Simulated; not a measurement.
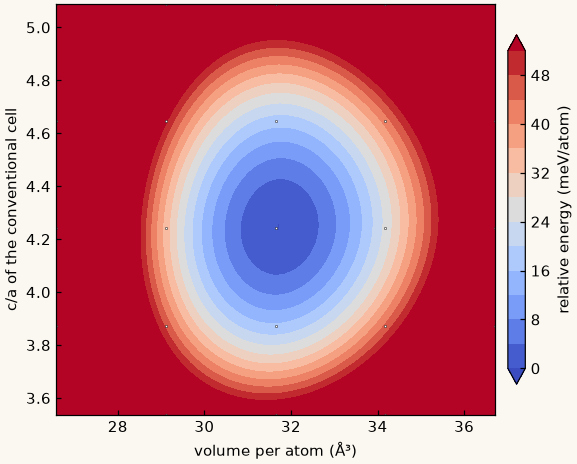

Ge₂Sb₂Te₅ (P-3m1, No. 164; 9 atoms in the cell). The energy is mapped over volume and the cell's shape. First axis: volume per atom. Second axis: c/a of the conventional cell. Nothing is relaxed (fractional coordinates fixed). Grid: 5 × 5 points. Points are written as (first, second). Energies are in meV/atom, from the lowest grid point. Computed with DFT PBE, scalar-relativistic, plane waves, PAW. Settings: cutoff 420 eV, k-mesh 12×12×2 in the order of the run's cell vectors, gaussian smearing 0.03 eV, no spin polarisation.

In the figure: filled contours, dots at the grid points, one colour for all values above the top of the scale. Between grid points the surface is interpolated.

Q: Estimate the position of the minimum and the force constants in these coordinates.

A: The interpolated minimum is at volume per atom ≈ 31.64 Å³, c/a of the conventional cell ≈ 4.242. The curvatures there are about 0.08 eV/(Å³)² and 2.1 eV, with a cross term of about −0.02 eV/Å³ (per cell of 9 atoms). Round the minimum the two coordinates are weakly coupled (coupling −0.06 in units of the two stiffnesses).

PAW datasets: the set soft_1.

Time and hardware: the run behind this (9 atoms in its input) took 20 min of wall time on 2 threads of Arm Neoverse N1. Launch command: `dft run input.yaml --threads 2 --pin off --max-ram 4096MiB --backend cpu --events-out ev --progress --plain --runs-dir out`. The host was shared with other jobs. The program was a development build.
